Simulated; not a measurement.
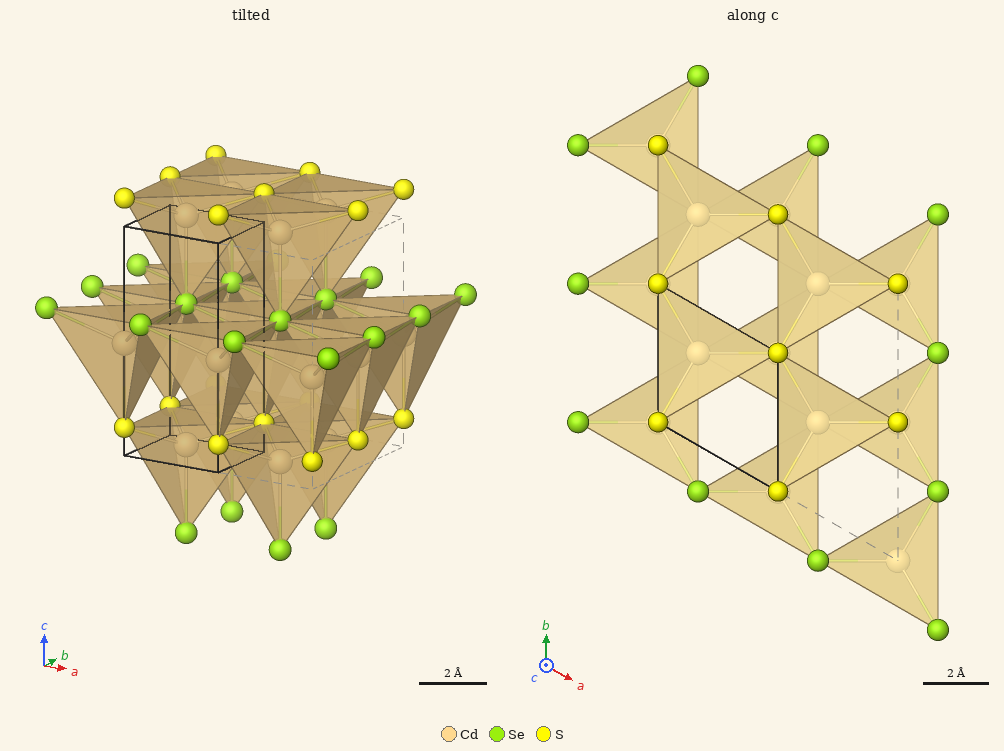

We look at a polyhedral model of the crystal slightly off an axis and along the c axis. The solid frame is a single conventional unit cell within a 2×2×1 block. Some atoms of the next cells are drawn as well. Cell: a = 4.298 Å, b = 4.298 Å, c = 7.008 Å, α = 90.00°, β = 90.00°, γ = 120.00°.

- Composition: Cd₂SeS.
- It is primitive hexagonal, space group P3m1 (No. 156).
- With Z = 1, the cell contains 2 Cd, 1 Se, 1 S.
- The Se atoms are each bonded to four Cd in a tetrahedral arrangement at about 2.7 Å. S is linked to four Cd in a tetrahedral arrangement at about 2.6 Å. Cd takes two kinds of site: 1a with three Se and one S in a tetrahedral arrangement (about 2.7 Å to Se, 2.6 Å to S); 1b with three S and one Se in a tetrahedral arrangement (about 2.6 Å to S, 2.7 Å to Se).
- The bonds build a three-dimensional framework.

The model was built from a structure listed in the Materials Project. Earlier steps of the study may have refined or changed the cell and positions. A calculation with the program used it as input.

Cost: the PBE single point behind this (4 atoms in its input) needed 5.5 s of wall time on one thread (processor not recorded). Command: `dft run input.yaml --threads 1 --pin off --max-ram 1331MiB --backend cpu --events-out ev --progress --plain --runs-dir out`. The program was a development build.
